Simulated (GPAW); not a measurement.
# Nb2SnC (P6_3/mmc) in GPAW: band structure with PBEsol

Aim: the band structure of Nb2SnC with PBEsol.

All numbers are computed with GPAW 26.7.0; they aren't measurements. Logs are shortened: lines on timing, memory, paths and dates and some standing lists are left out, and cuts for length are marked. The log counts tension as positive stress, the text compression.

## (1) The structure

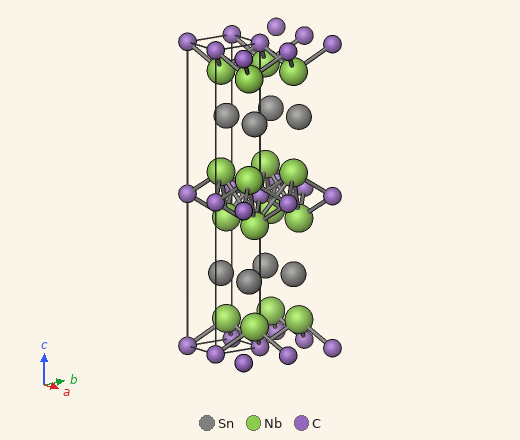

The structure, seen slightly off an axis (tin grey, niobium green, carbon purple).

The cell comes from a database or a generator and needn't be the stable form of this composition.

## (2) Band structure, PBEsol

run.py reads:

```python
from ase import Atoms
from ase.dft.bandgap import bandgap
from ase.io import write
from ase.units import GPa
from gpaw import GPAW, PW, setup_paths

setup_paths.insert(0, '.')

atoms = Atoms(['Sn', 'Sn', 'Nb', 'Nb', 'Nb', 'Nb', 'C', 'C'],
              cell=[[3.2832070688, 0.0, 0.0],
                    [-1.6416035344, 2.8433407275, 0.0],
                    [0.0, 0.0, 13.76861158]],
              scaled_positions=[[0.6666666667, 0.3333333333, 0.25],
                                [0.3333333333, 0.6666666667, 0.75],
                                [0.6666666667, 0.3333333333, 0.91668429],
                                [0.6666666667, 0.3333333333, 0.58331571],
                                [0.3333333333, 0.6666666667, 0.41668429],
                                [0.3333333333, 0.6666666667, 0.08331571],
                                [0.0, 0.0, 0.5],
                                [0.0, 0.0, 0.0]],
              pbc=True)

calc = GPAW(mode=PW(800),
            xc='PBEsol',
            kpts={'size': (6, 6, 2), 'gamma': True},
            occupations={'name': 'fermi-dirac', 'width': 0.05},
            nbands=73,
            convergence={'density': 1e-05, 'energy': 1e-05},
            maxiter=150,
            txt='gpaw.txt')
atoms.calc = calc
energy = atoms.get_potential_energy()
forces = atoms.get_forces()
stress = atoms.get_stress()
calc.write('gs.gpw')
write('result.traj', atoms)
print(f'Energy: {energy:.6f} eV')
print('Forces (eV/A):')
print(forces.round(4))
print('Stress (GPa):', (stress / GPa).round(3))
print('Fermi level:', round(calc.get_fermi_level(), 4), 'eV')
print(f'Gap: {bandgap(calc)[0]:.4f} eV, direct: {bandgap(calc, direct=True)[0]:.4f} eV')

path = atoms.cell.bandpath('GMKGALHA,LM,KH', npoints=60, eps=1e-4)
bs_calc = calc.fixed_density(kpts=path, symmetry='off', nbands=103,
                             convergence={'bands': 'CBM+6.0', 'eigenstates': 1e-6}, txt='bands.txt')
bs = bs_calc.band_structure()
bs.write('bs.json')
print(f'Gap on the path: {bandgap(bs_calc)[0]:.4f} eV')
```

Potentials or basis: PAW data sets generated in the run's folder for this functional, pw.

On the command line:

```console
$ gpaw-setup -f PBEsol C Nb Sn
$ OMP_NUM_THREADS=1 python run.py
```

gpaw.txt:

```text
__  _  _
 | _ |_)|_||  |
 |__||  | ||/\| - 26.7.0

Input parameters:
  mode=PW(ecut=800.0),
  convergence={'density': 1e-05, 'energy': 1e-05},
  kpts=MonkhorstPack(size=(6, 6, 2), gamma=True),
  maxiter=150,
  nbands=73,
  occupations=Occupations(name='fermi-dirac', width=0.05),
  xc=XC(name='PBEsol')

Diagonalizing LCAO Hamiltonian
Converting LCAO to pw mode

            Nb

         Sn

            Nb

       C Nb

            Sn

         Nb

       C

Atoms  # Å, Bohr magnetons
|   | symbol |         x |        y |         z |    initial magnetic moments |
|---|--------|-----------|----------|-----------|-----------------------------|
| 0 |     Sn |  1.641604 | 0.947780 |  3.442153 | ( 0.0000,  0.0000,  0.0000) |
| 1 |     Sn | -0.000000 | 1.895560 | 10.326459 | ( 0.0000,  0.0000,  0.0000) |
| 2 |     Nb |  1.641604 | 0.947780 | 12.621470 | ( 0.0000,  0.0000,  0.0000) |
| 3 |     Nb |  1.641604 | 0.947780 |  8.031447 | ( 0.0000,  0.0000,  0.0000) |
| 4 |     Nb | -0.000000 | 1.895560 |  5.737164 | ( 0.0000,  0.0000,  0.0000) |
| 5 |     Nb | -0.000000 | 1.895560 |  1.147142 | ( 0.0000,  0.0000,  0.0000) |
| 6 |      C |  0.000000 | 0.000000 |  6.884306 | ( 0.0000,  0.0000,  0.0000) |
| 7 |      C |  0.000000 | 0.000000 |  0.000000 | ( 0.0000,  0.0000,  0.0000) |

Unit cell  # Å
| periodic |         x |        y |         z |   lengths |     angles |
|----------|-----------|----------|-----------|-----------|------------|
|      yes |  3.283207 | 0.000000 |  0.000000 |  3.283207 |  90.000000 |
|      yes | -1.641604 | 2.843341 |  0.000000 |  3.283207 |  90.000000 |
|      yes |  0.000000 | 0.000000 | 13.768612 | 13.768612 | 120.000000 |

Number of symmetries: 12
Symmetry operations  # r_c * U_cc + t_c -> r_c
|    | kind |            matrix            |
|----|------|------------------------------|
|  0 |  σ   |  1, 1, 0,  0,-1, 0,  0, 0, 1 |
|  1 |  S6  |  1, 1, 0, -1, 0, 0,  0, 0,-1 |
|  2 |  E   |  1, 0, 0,  0, 1, 0,  0, 0, 1 |
|  3 |  C2  |  1, 0, 0, -1,-1, 0,  0, 0,-1 |
|  4 |  C2  |  0, 1, 0,  1, 0, 0,  0, 0,-1 |
|  5 |  C3  |  0, 1, 0, -1,-1, 0,  0, 0, 1 |
|  6 |  S6  |  0,-1, 0,  1, 1, 0,  0, 0,-1 |
|  7 |  σ   |  0,-1, 0, -1, 0, 0,  0, 0, 1 |
|  8 |  σ   | -1, 0, 0,  1, 1, 0,  0, 0, 1 |
|  9 |  i   | -1, 0, 0,  0,-1, 0,  0, 0,-1 |
| 10 |  C3  | -1,-1, 0,  1, 0, 0,  0, 0, 1 |
| 11 |  C2  | -1,-1, 0,  0, 1, 0,  0, 0,-1 |

BZ-sampling:
  Number of BZ points: 72
  Number of IBZ points: 14

  Monkhorst-Pack size: [6, 6, 2]
  Monkhorst-Pack shift: [0.08333333333333333, 0.08333333333333333, 0.25]

K-points  # in reciprocal-cell coordinates
|     |                                coordinates |     weight |
|-----|--------------------------------------------|------------|
|   0 | (  0.00000000,   0.00000000,   0.00000000) | 0.01388889 |
|   1 | (  0.00000000,   0.00000000,   0.50000000) | 0.01388889 |
|   2 | (  0.16666667,   0.00000000,   0.00000000) | 0.08333333 |
|   3 | (  0.16666667,   0.00000000,   0.50000000) | 0.08333333 |
|   4 | (  0.33333333,  -0.16666667,   0.00000000) | 0.08333333 |
|   5 | (  0.33333333,  -0.16666667,   0.50000000) | 0.08333333 |
|   6 | (  0.33333333,   0.00000000,   0.00000000) | 0.08333333 |
|   7 | (  0.33333333,   0.00000000,   0.50000000) | 0.08333333 |
|   8 | (  0.33333333,   0.33333333,   0.00000000) | 0.02777778 |
|   9 | (  0.33333333,   0.33333333,   0.50000000) | 0.02777778 |
| ... |                                            |            |
|  13 | (  0.50000000,   0.50000000,   0.50000000) | 0.04166667 |

Plane wave coefficients: 6634
Cutoff: 800.0 eV

Spin-components: 1 (collinear spins)
Bands:           73
Projectors:      46
Spin-degeneracy: 2
Datatype:        complex128

Parallelization:
  kpt:    1
  domain: 1
  band:   1

Density:
  Valence electrons: 88.0
  Components: 1
  Grid points: [24 24 90]
  Charge: 0.0  # |e|

Potential:
  Grid points: [24 24 90]

species:
  Sn:
    name:    Tin
    Z:       50.0
    valence: 14
    core:    36
    charge:  0.0  # [|e|]
    compensation charges:
      type: gauss
      rc: 0.38  # [Å]
      lmax: 2
    cutoffs:
      filter: 2.23  # [Å]
      core: 2.35  # [Å]
    projectors
    | kind |    occ | energy [eV] | rcut [Å] |
    |------|--------|-------------|----------|
    |   5s |  2.000 |     -10.584 |    1.201 |
    |   5p |  2.000 |      -3.711 |    1.270 |
    |   4d | 10.000 |     -25.798 |    1.185 |
    |    s |        |      16.628 |    1.201 |
    |    p |        |      23.501 |    1.270 |
    |    d |        |       1.413 |    1.185 |

    Using partial waves for Sn as LCAO basis

  Nb:
    name:    Niobium
    Z:       41.0
    valence: 13
    core:    28
    charge:  0.0  # [|e|]
    compensation charges:
      type: gauss
      rc: 0.40  # [Å]
      lmax: 2
    cutoffs:
      filter: 2.35  # [Å]
      core: 1.51  # [Å]
    projectors
    | kind |    occ | energy [eV] | rcut [Å] |
    |------|--------|-------------|----------|
    |   4s |  2.000 |     -58.318 |    1.323 |
    |   5s |  1.000 |      -4.011 |    1.323 |
    |   4p |  6.000 |     -34.497 |    1.323 |
    |   5p |  0.000 |      -1.086 |    1.323 |
    |   4d |  4.000 |      -3.056 |    1.244 |
    |    d |        |      24.155 |    1.244 |

    Using partial waves for Nb as LCAO basis

  C:
    name:    Carbon
    Z:       6.0
    valence: 4
    core:    2
    charge:  0.0  # [|e|]
    compensation charges:
      type: gauss
      rc: 0.20  # [Å]
      lmax: 2
    cutoffs:
      filter: 1.14  # [Å]
      core: 1.14  # [Å]
    projectors
    | kind |    occ | energy [eV] | rcut [Å] |
    |------|--------|-------------|----------|
    |   2s |  2.000 |     -13.648 |    0.635 |
    |   2p |  2.000 |      -5.232 |    0.635 |
    |    s |        |      13.563 |    0.635 |
    |    p |        |      21.979 |    0.635 |
    |    d |        |       0.000 |    0.635 |

    Using partial waves for C as LCAO basis

Reference energy: -753312.178614  # eV

eigensolver:
  PPCG
  Converge bands: occupied
  niter=2

density mixing:
  MSR1-Mixer
  Pratt-step length: 0.05
  Maximum mixing coefficient: 0.75
  Old densities: 10
  SVD Regularization: 0.005
  Good broyden scale: 1.0
  Trust region scale: 1.0
  Backstep threshold: 4.0
  History deletion threshold: 6.0
  Fourier metric: weight=20.0, sigma=0.015

occupation numbers:
  Fermi-Dirac:
    width: 0.0500  # eV

poisson solver:
  ecut: 6400.0  # eV

xc functional:
  name: PBEsol with 2 nearest neighbor stencil

convergence criteria:
- Maximum integral of absolute [dens]ity change: 1e-05 electrons / valence electron
- Maximum [total energy] change in last 3 cyles: 1e-05 eV / valence electron
- Maximum integral of absolute [eigenst]ate change: 4e-08 eV^2 / valence electron
maximum number of iterations: 150

SCF iterations
|iter     | |      energy | eigst |  dens |
|---------|-|-------------|-------|-------|
|iter:   1| |  -86.030230 | +0.35 |       |
|iter:   2| |  -83.299900 | -1.58 | -0.99 |
|iter:   3| |  -77.031389 | -0.65 | -1.04 |
|iter:   4| |  -77.921234 | -1.78 | -1.62 |
|iter:   5| |  -79.013726 | -2.06 | -1.41 |
|iter:   6| |  -76.778678 | -2.25 | -1.30 |
|iter:   7| |  -76.755882 | -2.96 | -1.99 |
|iter:   8| |  -76.753359 | -3.97 | -2.48 |
|iter:   9| |  -76.753364 | -4.97 | -3.14 |
|iter:  10| |  -76.753379c| -5.99 | -3.73 |
|iter:  11| |  -76.753381c| -6.64 | -4.17 |
|iter:  12| |  -76.753381c| -7.25 | -4.52 |
|iter:  13| |  -76.753382c| -7.52c| -5.02c|

Converged in 13 steps
Energy contributions relative to reference atoms: (reference = -753312.178614)

Energy contributions:
  Kinetic:           8.196351
  Coulomb:         -28.937923
  Zero:             -0.383618
  External:          0.000000
  Xc:              -55.612106
  Entropy:          -0.032169
  Spinorbit:         0.000000
  ----------------------------
  Free energy:     -76.769466
  Extrapolated:    -76.753382

dipole moment: (-6.528705, -11.308049, -27.379069)  # |e|*Ang

Fermi level: 11.132
Eigenvalues  # (at kpt = [0.000, 0.000, 0.000])
| band index |      eig [eV] | occ [0-2] |
|------------|---------------|-----------|
|          0 |       -44.172 |     2.000 |
|        ... |               |           |
|         36 |         7.468 |     2.000 |
|         37 |         8.223 |     2.000 |
|         38 |        10.252 |     2.000 |
|         39 |        10.252 |     2.000 |
|         40 |        10.271 |     2.000 |
|         41 |        10.271 |     2.000 |
[... 8 lines left out ...]
|         50 |        13.066 |     0.000 |
|         51 |        13.066 |     0.000 |
|        ... |               |           |
|         72 |        24.721 |     0.000 |

No gap
No difference between direct/indirect transitions

Forces  # eV/Ang
|        x |        y |        z |
|----------|----------|----------|
|  0.00000 |  0.00000 | -0.00040 |  # Sn   0
|  0.00000 | -0.00000 |  0.00040 |  # Sn   1
|  0.00000 | -0.00000 |  0.43464 |  # Nb   2
|  0.00000 | -0.00000 | -0.43499 |  # Nb   3
| -0.00000 |  0.00000 |  0.43499 |  # Nb   4
| -0.00000 |  0.00000 | -0.43464 |  # Nb   5
|  0.00000 |  0.00000 |  0.00000 |  # C    6
|  0.00000 |  0.00000 |  0.00000 |  # C    7

Stress tensor  # eV/Ang^3
|         x |         y |        z |
|-----------|-----------|----------|
|  0.049981 | -0.000000 | 0.000000 |
| -0.000000 |  0.049981 | 0.000000 |
|  0.000000 |  0.000000 | 0.037979 |

# Writing to gs.gpw (mode='')
```

Wall time 11 min (1 thread of Arm Neoverse V2, shared host); peak memory 1.3 GiB.

What came out:

| Property | Result |
| --- | --- |
| Free energy | -76.7695 eV |
| Pressure | -7.4 GPa |
| Largest force | 0.435 eV/Å |
| Band gap along the path | none (metal or under the smearing width) |

Forces in eV/Å, atoms in the order of the input:
```
Sn   0.000  0.000  0.000
Sn   0.000  0.000  0.000
Nb   0.000  0.000  0.435
Nb   0.000  0.000 -0.435
Nb   0.000  0.000  0.435
Nb   0.000  0.000 -0.435
C    0.000  0.000  0.000
C    0.000  0.000  0.000
```

Levels at the corners of the path, in eV from the Fermi level:
```tsv
point	band 41	band 42	band 43	band 44	band 45	band 46	band 47	band 48
Γ	-0.86	-0.86	-0.64	-0.40	0.44	0.44	0.71	0.71
M	-2.58	-2.52	0.46	0.79	1.29	1.30	1.63	1.79
K	-2.80	-2.80	-1.72	-0.15	-0.15	-0.03	0.74	0.74
Γ	-0.86	-0.86	-0.64	-0.40	0.44	0.44	0.71	0.71
A	-0.87	-0.87	-0.51	-0.51	0.57	0.57	0.57	0.57
L	-2.55	-2.55	0.77	0.77	1.06	1.06	1.76	1.76
H	-2.58	-2.58	-1.02	-1.02	-0.28	-0.28	1.10	1.10
A	-0.87	-0.87	-0.51	-0.51	0.57	0.57	0.57	0.57
L	-2.55	-2.55	0.77	0.77	1.06	1.06	1.76	1.76
M	-2.58	-2.52	0.46	0.79	1.29	1.30	1.63	1.79
K	-2.80	-2.80	-1.72	-0.15	-0.15	-0.03	0.74	0.74
H	-2.58	-2.58	-1.02	-1.02	-0.28	-0.28	1.10	1.10
```

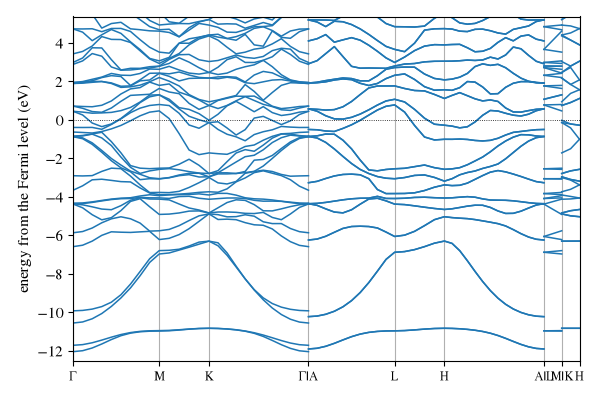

Bands along the path. Deeper bands lie below the picture.

Caveat: the k mesh is coarse (spacing up to 0.37 Å⁻¹), so the values aren't converged; spin-orbit coupling is left out, which moves the levels of the heavy elements.

## (3) For comparison

An earlier run on the cell as given: functional PBEsol; potentials or basis PAW data sets generated in the run's folder for this functional; cutoff 800 eV; basis pw; k mesh 9 × 9 × 2; occupations fermi-dirac, width 0.05 eV; no spin polarisation.

- Pressure: -7.4 GPa
- Largest force: 0.602 eV/Å
- Band gap on the k mesh: none (metal or under the smearing width)
